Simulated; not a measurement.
Run report: Al16O25, single-point calculation (part 2 of 2)

Al16O25 (defect cell, 41 atoms in the cell); DFT PBE, scalar-relativistic, plane waves, PAW, spin-polarised; cutoff 420 eV, 3×3×3 k-mesh, Gaussian smearing of 0.05 eV, collinear spins. The structure derives from an entry of the Crystallography Open Database.

Output, continued
```
  k-point 0 ↑: bands = ["-11.6889", "-10.5390", "-10.1547", "-10.1542", "-10.0963", "-9.5069", "-9.5067", "-9.2496", "-9.2492", "-9.2211", "-9.1266", "-9.0051", "-9.0046", "-8.9407", "-8.7824", "-8.7585", "-8.7579", "-8.7091", "-8.6340", "-8.6336", "-8.3324", "-8.3320", "-8.2825", "-8.2819", "-7.7294", "1.0835", "1.7204", "1.8256", "1.8258", "2.0457", "2.0558", "2.0564", "2.1672", "2.4549", "2.4555", "2.7056", "2.8068", "2.8071", "3.3148", "3.3148", "3.3672", "3.4391", "3.4397", "3.4568", "3.7932", "3.7936", "3.9420", "4.0633", "4.0867", "4.0869", "4.1205", "4.1266", "4.1268", "4.2854", "4.6653", "4.6658", "4.7779", "4.9528", "4.9529", "4.9590", "5.3687", "5.4075", "5.4080", "5.7289", "5.7292", "6.0268", "6.0973", "6.3521", "6.3524", "6.3675", "6.3679", "6.3885", "6.5669", "6.6029", "6.6033", "6.6568", "6.6574", "6.6726", "6.7314", "6.7315", "6.7716", "6.8231", "6.8237", "7.1265", "7.1634", "7.1638", "7.3191", "7.3196", "7.3422", "7.4663", "7.4665", "7.6858", "7.6861", "7.8015", "7.8373", "7.8373", "7.9567", "8.3700", "8.6476", "8.6488", "14.3882", "17.3187", "17.5385", "17.5699", "17.5703", "17.6966", "17.6975", "17.8798", "18.1374", "18.1380", "18.1899", "18.4785", "18.4787", "18.5841", "18.9022", "18.9027", "18.9032", "19.3817", "19.3819", "19.4144", "19.4650", "19.4654", "19.6288", "19.6316", "19.6636", "19.6643", "20.1822", "20.2727", "20.2734", "20.3590", "20.3596", "20.6980", "20.8402", "20.8412", "20.8672", "20.8943", "21.3154", "21.3163", "21.3699", "21.5351", "21.5359", "21.7217"]
  k-point 1 ↑: bands = ["-11.5756", "-10.8097", "-10.1975", "-10.0126", "-9.9660", "-9.6432", "-9.5963", "-9.3864", "-9.2377", "-9.1836", "-9.1597", "-9.0300", "-9.0264", "-8.9140", "-8.7469", "-8.7372", "-8.6631", "-8.6115", "-8.5198", "-8.4934", "-8.4414", "-8.3163", "-8.3009", "-8.2897", "-7.7869", "1.3155", "1.5520", "1.8210", "1.8499", "1.8902", "2.0900", "2.1211", "2.2152", "2.3822", "2.5197", "2.6674", "2.8458", "2.9078", "2.9863", "3.0870", "3.1007", "3.1142", "3.2120", "3.4958", "3.6300", "3.7361", "3.8402", "3.9047", "4.0096", "4.0623", "4.3146", "4.4014", "4.4143", "4.6120", "4.6771", "4.7959", "4.9166", "5.1276", "5.3287", "5.4887", "5.5550", "5.5621", "5.6150", "5.7541", "5.8839", "5.9176", "5.9954", "6.0631", "6.1982", "6.2656", "6.3016", "6.3194", "6.3979", "6.4479", "6.5475", "6.5875", "6.6461", "6.7443", "6.8004", "6.8547", "6.9181", "6.9443", "6.9878", "7.0731", "7.1276", "7.1822", "7.2285", "7.2954", "7.3175", "7.3561", "7.4572", "7.5372", "7.5581", "7.6450", "7.6665", "7.8346", "7.8953", "8.4838", "8.5819", "8.6486", "15.1491", "16.6487", "17.6199", "17.6652", "17.8374", "17.8752", "17.9064", "18.0327", "18.0854", "18.1305", "18.2223", "18.2513", "18.3006", "18.5195", "18.6422", "18.7682", "18.8731", "19.0392", "19.1311", "19.2699", "19.4029", "19.4561", "19.5003", "19.6363", "19.8340", "19.8497", "19.9246", "20.0271", "20.2734", "20.4175", "20.6150", "20.6745", "20.7080", "20.9930", "21.2217", "21.3189", "21.3561", "21.4972", "21.5569", "21.6222", "21.7483", "21.8036"]
  k-point 2 ↑: bands = ["-11.5756", "-10.8097", "-10.1976", "-10.0123", "-9.9663", "-9.6429", "-9.5966", "-9.3861", "-9.2378", "-9.1833", "-9.1598", "-9.0300", "-9.0264", "-8.9138", "-8.7467", "-8.7375", "-8.6636", "-8.6116", "-8.5201", "-8.4930", "-8.4417", "-8.3161", "-8.3013", "-8.2892", "-7.7867", "1.3158", "1.5519", "1.8212", "1.8501", "1.8900", "2.0897", "2.1211", "2.2151", "2.3818", "2.5202", "2.6676", "2.8454", "2.9078", "2.9864", "3.0870", "3.1009", "3.1143", "3.2121", "3.4958", "3.6298", "3.7359", "3.8402", "3.9045", "4.0098", "4.0622", "4.3148", "4.4014", "4.4144", "4.6125", "4.6766", "4.7960", "4.9166", "5.1271", "5.3288", "5.4887", "5.5546", "5.5621", "5.6150", "5.7542", "5.8839", "5.9176", "5.9954", "6.0630", "6.1985", "6.2657", "6.3017", "6.3191", "6.3979", "6.4479", "6.5478", "6.5878", "6.6460", "6.7445", "6.8003", "6.8546", "6.9182", "6.9446", "6.9880", "7.0727", "7.1274", "7.1820", "7.2288", "7.2956", "7.3175", "7.3559", "7.4575", "7.5371", "7.5584", "7.6450", "7.6665", "7.8346", "7.8951", "8.4841", "8.5812", "8.6491", "15.1491", "16.6488", "17.6190", "17.6650", "17.8371", "17.8753", "17.9071", "18.0326", "18.0853", "18.1304", "18.2221", "18.2513", "18.3011", "18.5195", "18.6421", "18.7687", "18.8723", "19.0394", "19.1318", "19.2703", "19.4030", "19.4559", "19.5001", "19.6368", "19.8335", "19.8496", "19.9249", "20.0273", "20.2738", "20.4173", "20.6146", "20.6743", "20.7087", "20.9928", "21.2213", "21.3187", "21.3567", "21.4975", "21.5567", "21.6220", "21.7479", "21.8037"]
  k-point 13 ↓: bands = ["-10.8401", "-10.4793", "-10.2896", "-10.2560", "-10.0213", "-9.8179", "-9.8080", "-9.4691", "-9.0017", "-8.8378", "-8.7977", "-8.7654", "-8.7537", "-8.6997", "-8.6587", "-8.6325", "-8.6222", "-8.5764", "-8.4937", "-8.4105", "-8.3753", "-8.3170", "-8.2887", "-8.2749", "-6.9489", "1.3264", "1.5446", "1.7027", "1.7719", "1.8661", "1.9238", "2.0841", "2.2104", "2.4769", "2.5840", "2.6332", "2.8118", "2.8420", "2.9400", "3.0860", "3.3163", "3.6891", "3.7442", "3.8099", "3.8440", "3.9765", "4.0082", "4.0384", "4.1602", "4.3471", "4.4842", "4.5467", "4.7158", "4.7497", "4.8422", "4.9687", "5.0546", "5.1354", "5.2495", "5.5771", "5.6864", "5.7080", "5.7451", "5.7641", "5.8691", "5.9256", "5.9946", "6.1231", "6.1287", "6.1546", "6.2677", "6.3913", "6.4981", "6.5282", "6.6161", "6.6344", "6.6544", "6.7079", "6.7813", "6.8149", "6.9247", "6.9606", "7.0771", "7.1333", "7.2093", "7.2418", "7.3173", "7.3918", "7.4425", "7.5449", "7.5893", "7.6124", "7.6442", "7.7253", "7.7354", "7.7885", "7.8526", "9.0036", "10.1406", "10.1468", "16.3177", "16.9815", "17.1457", "17.2852", "17.5100", "17.7493", "17.7888", "17.8431", "17.9407", "18.0602", "18.1500", "18.2433", "18.3755", "18.5156", "18.7520", "18.7993", "18.9616", "19.0032", "19.2733", "19.3507", "19.4541", "19.6071", "19.8430", "19.8956", "19.9958", "20.0499", "20.2505", "20.3072", "20.3683", "20.5069", "20.5668", "20.7466", "20.9159", "20.9795", "21.0658", "21.2375", "21.3168", "21.3684", "21.4535", "21.5558", "21.6001", "21.6954"]
--- Löwdin populations: 41 sites ---
  site symbol       q [e]    m [muB]
     0     Al      1.7052    -0.0039
     1     Al      1.7052    -0.0039
     2     Al      1.7075     0.0002
     3     Al      1.7052    -0.0039
     4     Al      1.7033     0.0008
     5     Al      1.7033     0.0008
     6     Al      1.7103    -0.0185
     7     Al      1.7033     0.0008
     8     Al      1.7052    -0.0039
     9     Al      1.7076     0.0002
    10     Al      1.7052    -0.0039
    11     Al      1.7052    -0.0039
    12     Al      1.7033     0.0008
    13     Al      1.7103    -0.0184
    14     Al      1.7033     0.0008
    15     Al      1.7033     0.0008
    16      O      6.8004     0.0039
    17      O      6.7510     0.1284
    18      O      6.7993     0.0023
    19      O      6.7971     0.0056
    20      O      6.7506     0.1292
    21      O      6.7971     0.0056
    22      O      6.7993     0.0023
    23      O      6.8004     0.0039
    24      O      6.7971     0.0056
    25      O      6.8004     0.0039
    26      O      6.7993     0.0023
    27      O      6.7508     0.1289
    28      O      6.7971     0.0056
    29      O      6.7993     0.0023
    30      O      6.7507     0.1290
    31      O      6.8004     0.0039
    32      O      6.8005     0.0039
    33      O      6.7993     0.0023
    34      O      6.7971     0.0056
    35      O      6.7504     0.1298
    36      O      6.7506     0.1292
    37      O      6.7993     0.0023
    38      O      6.8004     0.0039
    39      O      6.7971     0.0056
    40      O      6.2848     1.2179
  spilling = 0.007798 (of n_electrons = 198.000000)
--- Bader charges: 41 sites ---
  site symbol  charge [e]  shift [e]    m [muB]
     0     Al      2.5492     0.0018    -0.0004
     1     Al      2.5492     0.0018    -0.0004
     2     Al      2.5510     0.0020     0.0004
     3     Al      2.5492     0.0018    -0.0004
     4     Al      2.5514     0.0019     0.0010
     5     Al      2.5514     0.0019     0.0010
     6     Al      2.5591     0.0018    -0.0043
     7     Al      2.5514     0.0019     0.0010
     8     Al      2.5492     0.0018    -0.0004
     9     Al      2.5511     0.0020     0.0004
    10     Al      2.5492     0.0018    -0.0004
    11     Al      2.5492     0.0018    -0.0004
    12     Al      2.5514     0.0019     0.0010
    13     Al      2.5591     0.0018    -0.0043
    14     Al      2.5514     0.0019     0.0010
    15     Al      2.5514     0.0019     0.0010
    16      O     -1.6975     0.0013     0.0043
    17      O     -1.5973     0.0011     0.1257
    18      O     -1.6971     0.0012     0.0024
    19      O     -1.6966     0.0012     0.0060
    20      O     -1.5967     0.0011     0.1265
    21      O     -1.6966     0.0012     0.0060
    22      O     -1.6970     0.0012     0.0024
    23      O     -1.6975     0.0013     0.0042
    24      O     -1.6966     0.0012     0.0060
    25      O     -1.6975     0.0013     0.0042
    26      O     -1.6970     0.0012     0.0024
    27      O     -1.5970     0.0011     0.1262
    28      O     -1.6967     0.0012     0.0060
    29      O     -1.6970     0.0012     0.0024
    30      O     -1.5969     0.0011     0.1263
    31      O     -1.6975     0.0013     0.0043
    32      O     -1.6975     0.0013     0.0043
    33      O     -1.6970     0.0012     0.0024
    34      O     -1.6966     0.0012     0.0060
    35      O     -1.5963     0.0011     0.1270
    36      O     -1.5968     0.0011     0.1265
    37      O     -1.6970     0.0012     0.0024
    38      O     -1.6975     0.0013     0.0043
    39      O     -1.6967     0.0012     0.0060
    40      O     -0.6960     0.0008     1.1695
  estimated error of the sums over rays = 4.6e-4 e
```

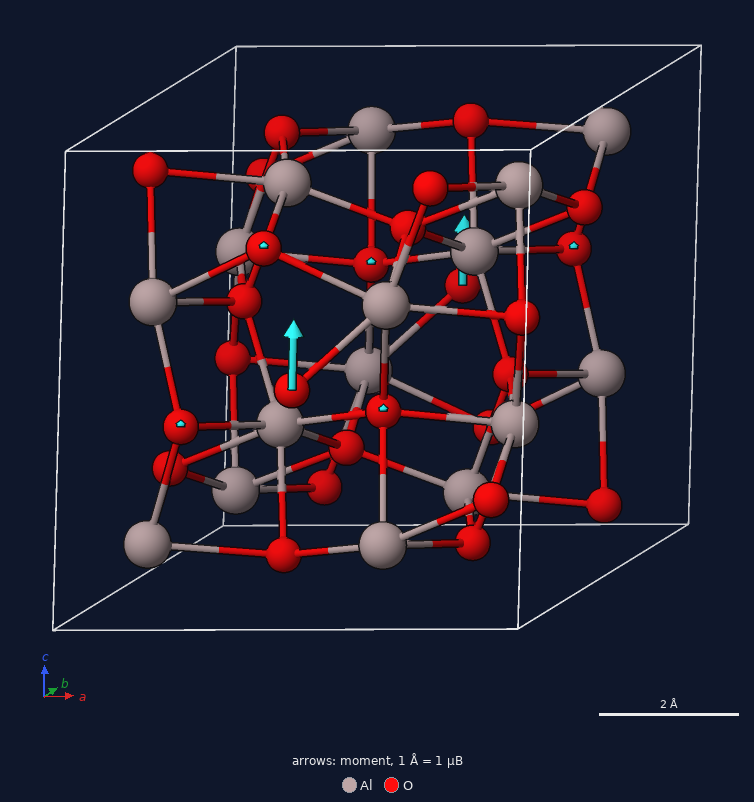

Figure 1. Magnetic moments of the sites as teal arrows (ball-and-stick view of the cell of the calculation, seen slightly off an axis); small moments hardly show. The run is collinear, so the axis drawn is arbitrary. Site moments: O41 (1.06 μB); O18, O21, O28, O31, O36, O37 (0.11 μB). They are counted near the atoms and needn't add up to the moment of the cell. Atoms are counted from 1 in the order of the input.

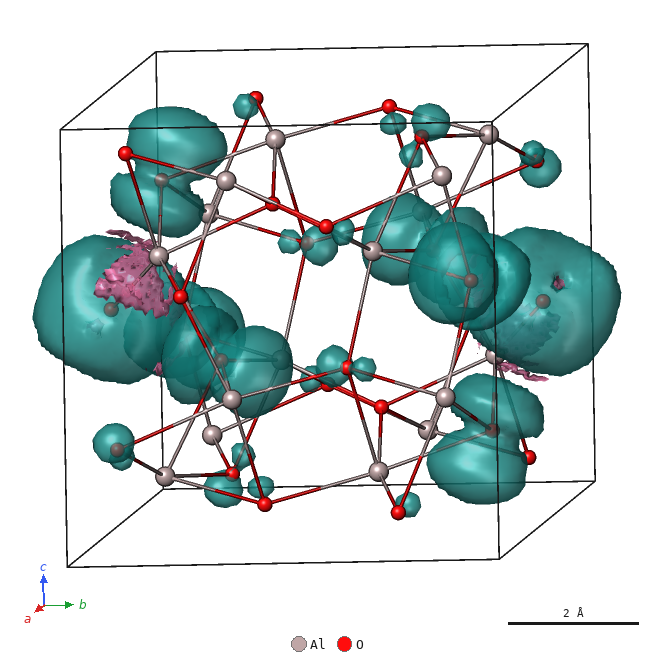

Figure 2. Isosurfaces of the spin density (up minus down) at +0.008 (teal) and −0.008 e/Å³ (pink), seen slightly off an axis. Sticks mark near contacts. The outline is the calculation cell. The largest spin moments sit on O: +1.1 μB in one cell of 41 atoms. The cell of the calculation (41 atoms) carries 2.0 μB net. The plotted fields are those of the smooth pseudo-waves, so they aren't physical inside the PAW spheres.

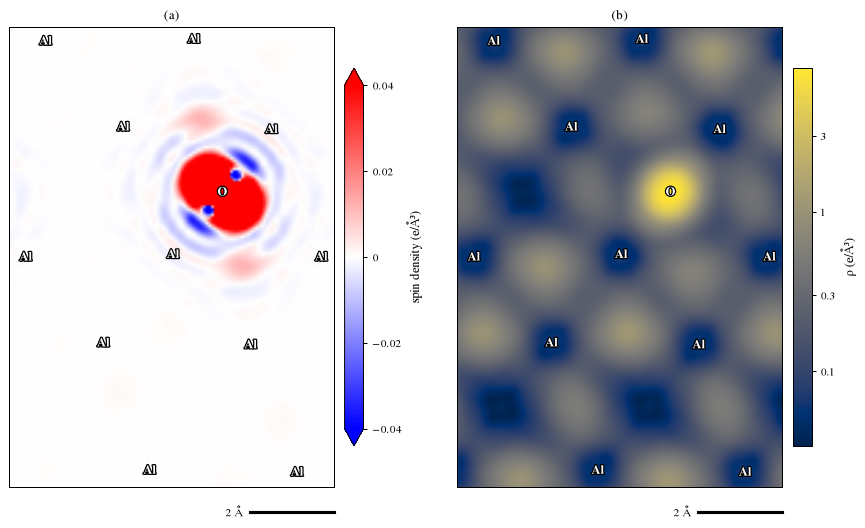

Figure 3. (a) magnetisation density (up minus down); (b) valence charge density (pseudo) on the (11̄0) plane of the calculation cell. The section cuts through Al and O sites. Al–O (1.88 Å): the density is about 0.6 e/Å³ at the midpoint. Away from the nuclei the density in this plane falls to 0.03 e/Å³ at its lowest. The largest spin moments sit on O: +1.1 μB in one cell of 41 atoms. The cell of the calculation (41 atoms) carries 2.0 μB net.

Results in brief

| quantity | value |
| --- | --- |
| outcome | converged |
| electrons treated | 198 |
| free energy | −22837.3465 eV |
| Fermi energy | 9.561 eV |
| gap on the k-point mesh | 1.10 eV |
| net moment of the cell | 2.00 μB |
| integrated absolute moment | 2.13 μB |
| largest force (length of the vector) | 0.016 eV/Å |
| hardware | 4 threads of Arm Neoverse V2, 24 GiB of memory available, shared host |
| wall time | 2.7 min (CPU time 10 min) |
| peak memory | 1.8 GiB |
